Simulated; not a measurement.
# AlIr (Pm-3m): convergence with k mesh

Aim: find how far k mesh must go before the results for AlIr settle, at r2SCAN. This setting moves, with any that are tied to it; all else stays.

All numbers are computed with an electronic-structure code; they aren't measurements. Logs are shortened: lines on timing, memory, paths and dates and some standing lists are left out, and cuts for length are marked.

**1. Starting point**

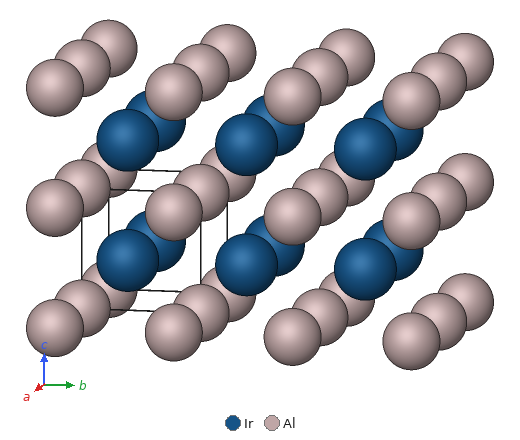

The structure, seen slightly off an axis (iridium blue, aluminium light grey).

The cell comes from a database or a generator and needn't be the stable form of this composition.

**2. With k mesh 3 × 3 × 3**

Input file input.yaml:

```yaml
crystal:
  lattice:
    - [2.99455485, 0.0, 0.0]
    - [0.0, 2.99455485, 0.0]
    - [0.0, 0.0, 2.99455485]
  atoms:
    - { symbol: Ir, position: [0.5, 0.5, 0.5] }
    - { symbol: Al, position: [0.0, 0.0, 0.0] }
hamiltonian:
  xc: r2scan
  pseudopotentials: { kind: paw }
kpoints:
  mp_grid: { grid: [3, 3, 3] }
scf:
  occupations: { method: fermi_dirac, width: 0.05 }
output:
  forces: true
  stress: true
  eigenvalues: true
```

Potentials or basis: built-in PAW.

Run with:

```sh
> dft run input.yaml --threads 2 --pin off --max-ram 5632MiB --backend cpu --events-out ev --progress --plain --runs-dir out
```

It took 0.6 s on 2 threads of Arm Neoverse V2, shared host; peak memory 0.31 GiB.

Results:

* Free energy: -12491.5818 eV
* Pressure: -2.3 GPa
* Band gap on the k mesh: 2.23 eV, direct

**3. With k mesh 4 × 4 × 4**

input.yaml, as its differences from that of step 2:

```diff
@@ -12,3 +12,3 @@
 kpoints:
-  mp_grid: { grid: [3, 3, 3] }
+  mp_grid: { grid: [4, 4, 4] }
 scf:
```

Potentials or basis: built-in PAW.

Run with:

```sh
> dft run input.yaml --threads 2 --pin off --max-ram 5632MiB --backend cpu --events-out ev --progress --plain --runs-dir out
```

Wall time 0.75 s (2 threads of Arm Neoverse V2, shared host); peak memory 0.32 GiB.

What came out:

```yaml
Free_energy: -12490.8968 eV
Pressure: 2.1 GPa
Band_gap_on_the_k_mesh: none (metal or under the smearing width)
```

**4. With k mesh 5 × 5 × 5**

input.yaml, as its differences from that of step 3:

```diff
@@ -12,3 +12,3 @@
 kpoints:
-  mp_grid: { grid: [4, 4, 4] }
+  mp_grid: { grid: [5, 5, 5] }
 scf:
```

Run with:

```sh
> dft run input.yaml --threads 2 --pin off --max-ram 5632MiB --backend cpu --events-out ev --progress --plain --runs-dir out
```

Run time: 0.71 s. Hardware: 2 threads of Arm Neoverse V2, shared host; peak memory 0.32 GiB.

What came out:

```yaml
Free_energy: -12491.3038 eV
Pressure: -1.3 GPa
Band_gap_on_the_k_mesh: 1.24 eV, indirect (least direct gap 2.05 eV)
```

**5. With k mesh 6 × 6 × 6**

input.yaml, as its differences from that of step 4:

```diff
@@ -12,3 +12,3 @@
 kpoints:
-  mp_grid: { grid: [5, 5, 5] }
+  mp_grid: { grid: [6, 6, 6] }
 scf:
```

Run with:

```sh
> dft run input.yaml --threads 2 --pin off --max-ram 5632MiB --backend cpu --events-out ev --progress --plain --runs-dir out
```

It took 0.87 s on 2 threads of Arm Neoverse V2, shared host; peak memory 0.32 GiB.

Results:

```
Free energy            : -12491.1560 eV
Pressure               : 0.3 GPa
Band gap on the k mesh : none (metal or under the smearing width)
```

**6. With k mesh 8 × 8 × 8**

input.yaml, as its differences from that of step 5:

```diff
@@ -12,3 +12,3 @@
 kpoints:
-  mp_grid: { grid: [6, 6, 6] }
+  mp_grid: { grid: [8, 8, 8] }
 scf:
```

Potentials or basis: built-in PAW.

Run with:

```sh
> dft run input.yaml --threads 2 --pin off --max-ram 5632MiB --backend cpu --events-out ev --progress --plain --runs-dir out
```

Wall time 1.1 s (2 threads of Arm Neoverse V2, shared host); peak memory 0.33 GiB.

It converged, with:

| Quantity | Value |
| --- | --- |
| Free energy | -12491.1972 eV |
| Pressure | -0.4 GPa |
| Band gap on the k mesh | none (metal or under the smearing width) |

**7. With k mesh 10 × 10 × 10**

input.yaml, as its differences from that of step 6:

```diff
@@ -12,3 +12,3 @@
 kpoints:
-  mp_grid: { grid: [8, 8, 8] }
+  mp_grid: { grid: [10, 10, 10] }
 scf:
```

Run with:

```sh
> dft run input.yaml --threads 2 --pin off --max-ram 5632MiB --backend cpu --events-out ev --progress --plain --runs-dir out
```

Run time: 1.5 s. Hardware: 2 threads of Arm Neoverse V2, shared host; peak memory 0.35 GiB.

The run converged. Its results:

```
Free energy            : -12491.2071 eV
Pressure               : -0.1 GPa
Band gap on the k mesh : none (metal or under the smearing width)
```

**8. With k mesh 12 × 12 × 12**

input.yaml, as its differences from that of step 7:

```diff
@@ -12,3 +12,3 @@
 kpoints:
-  mp_grid: { grid: [10, 10, 10] }
+  mp_grid: { grid: [12, 12, 12] }
 scf:
```

Run with:

```sh
> dft run input.yaml --threads 2 --pin off --max-ram 5632MiB --backend cpu --events-out ev --progress --plain --runs-dir out
```

Run time: 2 s. Hardware: 2 threads of Arm Neoverse V2, shared host; peak memory 0.37 GiB.

The run converged. Its results:

| Item | Value |
| --- | --- |
| Free energy | -12491.2107 eV |
| Pressure | -0.4 GPa |
| Band gap on the k mesh | none (metal or under the smearing width) |

**9. With k mesh 14 × 14 × 14**

input.yaml, as its differences from that of step 8:

```diff
@@ -12,3 +12,3 @@
 kpoints:
-  mp_grid: { grid: [12, 12, 12] }
+  mp_grid: { grid: [14, 14, 14] }
 scf:
```

Potentials or basis: built-in PAW.

Run with:

```sh
> dft run input.yaml --threads 2 --pin off --max-ram 5632MiB --backend cpu --events-out ev --progress --plain --runs-dir out
```

The program printed:

```text
Warning: RAYON_NUM_THREADS=2 ignored (pool sized by the plan → 2); use --threads N
Engine: dft, aarch64-unknown-linux-gnu
Pseudopotentials: kind: paw
Pseudopotential: Ir, paw, valence charge 17, recommended cutoff 500 eV (meta_gga), Ir.paw
Pseudopotential: Al, paw, valence charge 3, recommended cutoff 500 eV (meta_gga), Al.paw
Functional definition: r2SCAN
  parameter k0 = 0.174
  parameter k1 = 0.065
  parameter a1 = 4.9479
  exchange = r2scan_x(k0 = k0, k1 = k1, a1 = a1)
  correlation = r2scan_c
Crystal: 2 atoms, lattice volume = 26.853 Å³
Basis set: ecut = 500 eV, 691 PW (Γ), exchange–correlation on 96×96×96 points (64 copies of the dense FFT grid, shifted against one another)
Bands: 14, of which v1, the nominal top of the filled ones, is band 10 counted from 1 (9 counted from 0)
Symmetry: 48 space group operations
Space group: Pm-3m (ITA 221), of the structure as read, at distance tolerance 3.0e-5 Å
k-points: 120 of 2744
Non-local potential: Ir, projectors of the file, l = 0: 3, l = 1: 2, l = 2: 2, l = 3: 1
Non-local potential: Al, projectors of the file, l = 0: 2, l = 1: 2, l = 2: 1
PAW form: soft (Blöchl's): semilocal exchange-correlation on the pseudo side does not see the compensation charge
PAW frozen core: Ir, regenerated for the run's functional (the file was generated under x = pbe(κ = 0.804, μ = 0.2195149727645171), c = pbe(β = 0.06672455060314922))
PAW frozen core: Al, regenerated for the run's functional (the file was generated under x = pbe(κ = 0.804, μ = 0.2195149727645171), c = pbe(β = 0.06672455060314922))
PAW one-centre angular grid: Ir, 590 points (default); XC on 160 Gauss nodes
PAW one-centre angular grid: Al, 302 points (default); XC on 160 Gauss nodes
Initial density: superposition of atomic densities (neutral atoms: chi_scale 0, normalization atom), corrected by the library's trained network
Initial wavefunctions: pseudopotential atomic-orbital guess
Functional: x = r2scan, c = r2scan; τ floored in thin density (d = 2e-4 eV/Å³)
SCF iter   1: F=—  HF=-12491.183088 eV  |F-HF|=—  |Δ(HF+E_count)|=         —  Δρ=1.22e-2  dr2=5.15e-2  dr2_τ=6.96e-2  ethr=1.77e-3  ⟨swp⟩=5.4  Hψ=8375  notcnv=0
preconditioner: auto → none  [metal: Δε(μ)=0.053 eV  Ē_g=10.320 eV  σ=0.050 eV  W_gap=0.26  n_scr=6 (ndim 8)  ℏωp=24.8 eV  f_vac=0.000  D(μ)=0.38/eV (n_scr^D=0)  sad-step TF]
SCF iter   2: F=—  HF=-12491.212549 eV  |F-HF|=—  |Δ(HF+E_count)|=   2.95e-2  Δρ=5.47e-3  dr2=7.30e-3  dr2_τ=1.51e-3  ethr=2.58e-4  ⟨swp⟩=2.1  Hψ=3142  notcnv=0  defer=2
SCF iter   3: F=—  HF=-12491.211120 eV  |F-HF|=—  |Δ(HF+E_count)|=   1.43e-3  Δρ=1.37e-3  dr2=2.99e-4  dr2_τ=5.89e-5  ethr=3.65e-5  ⟨swp⟩=2.6  Hψ=2488  notcnv=0  defer=2
SCF iter   4: F=—  HF=-12491.211127 eV  |F-HF|=—  |Δ(HF+E_count)|=   7.01e-6  Δρ=2.85e-4  dr2=2.12e-5  dr2_τ=2.93e-6  ethr=1.50e-6  ⟨swp⟩=2.6  Hψ=2325  notcnv=0  defer=2
SCF iter   5: F=—  HF=-12491.211126 eV  |F-HF|=—  |Δ(HF+E_count)|=   8.72e-7  Δρ=4.31e-5  dr2=2.61e-7  dr2_τ=6.11e-8  ethr=1.06e-7  ⟨swp⟩=2.2  Hψ=2313  notcnv=0  defer=2
SCF iter   6: F=-12491.211126 eV  HF=-12491.211126 eV  |F-HF|=2.91e-10  |Δ(HF+E_count)|=   5.60e-8  Δρ=4.49e-6  dr2=2.64e-9  dr2_τ=6.40e-10  ethr=5.00e-10  ⟨swp⟩=5.1  Hψ=7348  notcnv=0
SCF 1 converged in 6 iterations: F = -12491.211126 eV  dr2 = 2.64e-9
SCF converged after 6 iterations
Free energy (F): -12491.211126 eV
Harris-Foulkes:  -12491.211126 eV  (|F-HF|=2.91e-10)
Internal energy: -12491.207534 eV  (E = F + TS)
E sigma→0 (E₀):  -12491.209330 eV
Entropy (-TS):   -0.003592 eV (-1.796 meV/atom)
Fermi energy:    18.968439 eV
--- Per-component energies (eV) ---
  E_band       = -178.850267
  E_kinetic    = 652.811812
  E_local      = -1633.601641  (includes V_loc(G=0)·N_el)
  E_nonlocal   = 83.000559
  E_hartree    = 654.663081
  E_xc         = -294.835539
  E_vxc        = -369.288945  (∫ρ·V_xc dr)
  E_paw        = -9723.327767  (= ΣΔE_a)
  E_vpaw       = -243.809785  (= ΣTr[D̂ρ^β])
  E_aug_tail   = -0.000017  (compensation charges beyond the density's cutoff)
  E_vtau       = 22.712131  (kinetic-family band-sum trace: ∫τ·v_τ [+ j·A + Jᵃ·Aᵃ] dr)
  E_ewald      = -2229.541019
  E_core_change = -0.377002  (= ΣΔE_core)
  E_smearing   = -0.003592  (= −TS)
  E_closure    = 0.000000  (closes the sum)
  Σ components = -12491.211126   (vs F -12491.211126, Δ=0.00e0)
--- Forces (eV/Å), atoms counted from 1 ---
  atom   1  Ir     0.00000000    -0.00000000    -0.00000000
  atom   2  Al    -0.00000000     0.00000000    -0.00000000
  max |Σ_I F_I| component: 9.81e-29 eV/Å
--- Stress (GPa, compression-positive) ---
       -0.352245       0.000000      -0.000000
       -0.000000      -0.352245       0.000000
        0.000000       0.000000      -0.352245
  P = ⅓ Tr σ = -0.3522 GPa (-3.522 kbar)
--- Band table (eV; the first three rows and the last of 120) ---
  k-point 0: bands = ["-75.9287", "-32.1736", "-32.1736", "-32.1736", "5.9704", "12.7832", "12.7832", "16.9101", "16.9101", "16.9101", "23.4303", "23.4303", "23.4303", "29.1789"]
  k-point 1: bands = ["-75.9284", "-32.1824", "-32.1729", "-32.1729", "6.0796", "12.8200", "12.8251", "16.7701", "16.7701", "16.9240", "22.8941", "23.6500", "23.6500", "28.8864"]
  k-point 2: bands = ["-75.9275", "-32.2067", "-32.1709", "-32.1709", "6.4015", "12.9222", "12.9255", "16.4143", "16.4143", "16.9631", "21.7529", "24.2434", "24.2434", "28.1499"]
  k-point 119: bands = ["-75.9093", "-32.3099", "-32.3099", "-32.3099", "11.6913", "11.6913", "11.6913", "18.7927", "18.7927", "20.4190", "20.9290", "20.9290", "20.9290", "25.9134"]
```

Run time: 2.6 s. Hardware: 2 threads of Arm Neoverse V2, shared host; peak memory 0.39 GiB.

What came out:

| Property | Result |
| --- | --- |
| Free energy | -12491.2111 eV |
| Pressure | -0.4 GPa |
| Band gap on the k mesh | none (metal or under the smearing width) |

**10. Result**

```tsv
k mesh	energy less the tightest run, at zero smearing (meV/atom)	pressure (GPa)	gap on the mesh (eV)	SCF cycles	CPU time (s)	peak memory (GiB)
3 × 3 × 3	-186.26	-2.30	2.228	6	1	0.31
4 × 4 × 4	161.73	2.10	0.000	7	1.3	0.32
5 × 5 × 5	-47.25	-1.26	1.238	6	1.2	0.32
6 × 6 × 6	28.65	0.31	0.000	6	1.6	0.32
8 × 8 × 8	6.89	-0.41	0.000	6	2	0.33
10 × 10 × 10	2.25	-0.15	0.000	6	2.8	0.35
12 × 12 × 12	0.12	-0.45	0.000	6	3.8	0.37
14 × 14 × 14	0.00	-0.35	0.000	6	4.9	0.39
```

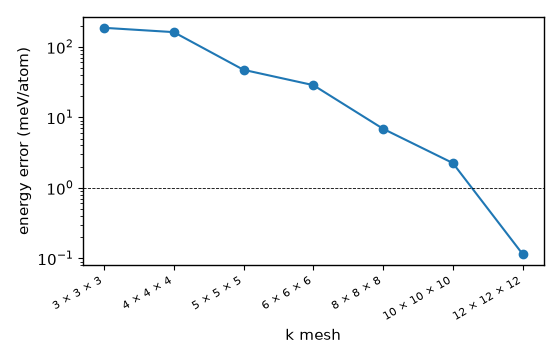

Size of the energy error against the tightest run, which is left out; errors under 0.01 meV/atom are drawn at 0.01, and the dashed line marks 1 meV/atom.

Against the tightest run, the energy stays within 1 meV/atom from 12 × 12 × 12 on; the pressure stays within 0.1 GPa from 12 × 12 × 12 on; the gap on the mesh stays within 0.01 eV from 6 × 6 × 6 on. Meshes of other sizes hit other points, so gaps and Fermi surfaces needn't settle smoothly. The tightest run that finished is the yardstick and may itself not be fully converged.

Caveats: the PAW data sets come from PBE, with cores solved anew for the run's functional, which leaves a small shift of forces and pressure.
